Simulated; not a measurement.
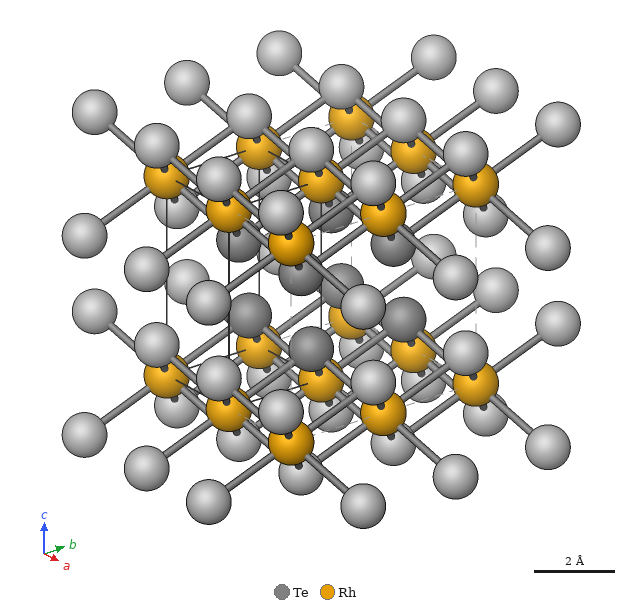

View slightly off an axis, drawn as a ball-and-stick model. A 2×2×1 array of cells is drawn; the conventional unit cell has the solid edges. Atoms of adjacent cells appear where they bond to atoms in the box, in fainter colours. Cell: a = 3.933 Å, b = 3.933 Å, c = 5.187 Å, α = 90.00°, β = 90.00°, γ = 120.00°.

Describe the crystal.

Its composition is Te₂Rh. Space group: P-3m1 (No. 164). Lattice: primitive hexagonal. This arrangement goes by the name cadmium iodide (CdI₂, 1T) type. In the cell are 2 Te, 1 Rh, which makes 1 formula unit. Each Te has three Rh in a trigonal pyramidal arrangement at about 2.6 Å. The neighbours of Rh are six Te in a distorted octahedral arrangement at about 2.6 Å. The contacts within bonding distance build Te2Rh layers parallel to (001).

Origin of the cell: a structure based on an entry of the Crystallography Open Database. It was relaxed with the program, DFT PBEsol, scalar-relativistic, plane waves, PAW under a constraint or pressure on the cell, so some stress remains.

Cost: the PBEsol cell relaxation behind this (3 atoms in its input) took 2.1 min of wall time on one thread (processor not recorded). Command: `dft run input.yaml --threads 1 --pin off --max-ram 1331MiB --backend cpu --events-out ev --progress --plain --runs-dir out`. The program was a development build.
